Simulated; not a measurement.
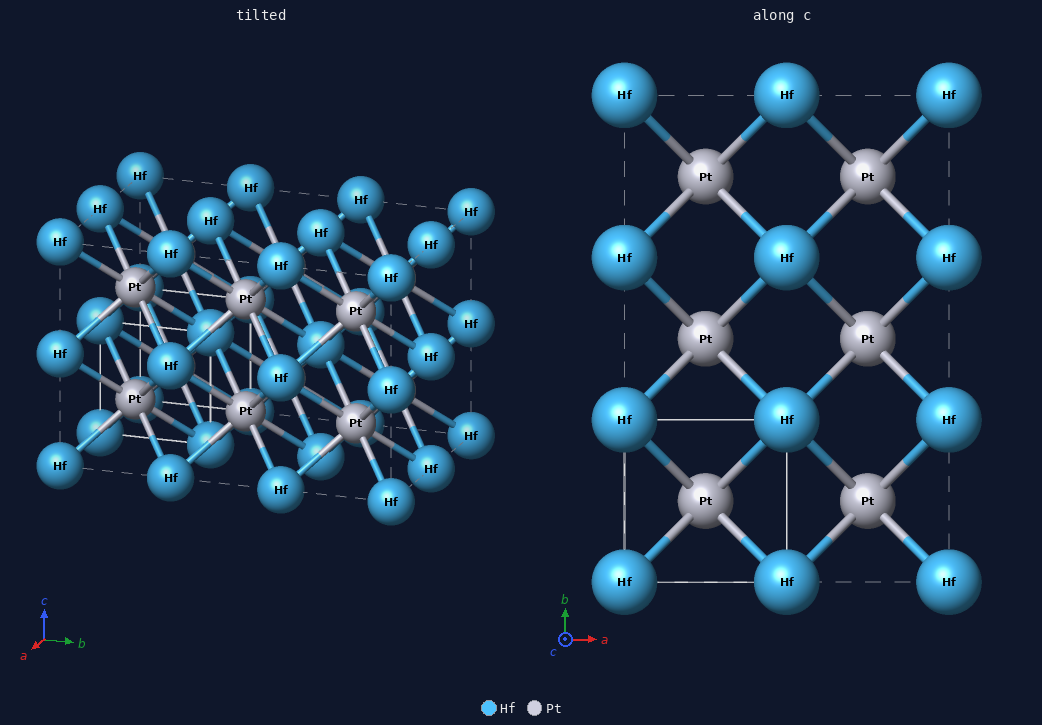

The figure gives a ball-and-stick picture of the atoms, viewed slightly off an axis and along the c axis. The solid frame is a single conventional unit cell within a 2×3×2 block.

HfPt, space group Pm-3m (No. 221), a = 3.33 Å, b = 3.33 Å, c = 3.33 Å, α = 90.00°, β = 90.00°, γ = 90.00°.

Computational set-up: DFT HSE06, scalar-relativistic, plane waves, PAW, a 420 eV plane-wave basis, k-grid 8×8×8, Gaussian smearing of 0.1 eV, no spin polarisation.

Classify it as metallic or gapped, with the value.

Answer. A metal: bands cross the Fermi level.

Would the cell expand or shrink if it could?

Answer. The computed pressure is -2.0 GPa (stretched: it would shrink).

It goes back to a structure as deposited in the Crystallography Open Database. Earlier steps of the study may have refined or changed the cell and positions. It was run through an electronic-structure code as a DFT input.

Timing: the HSE06 single point behind this (2 atoms in its input) took 10 min (wall time) on 2 threads of Arm Neoverse V1. The host was shared, so the time is rough. The program was a development build.
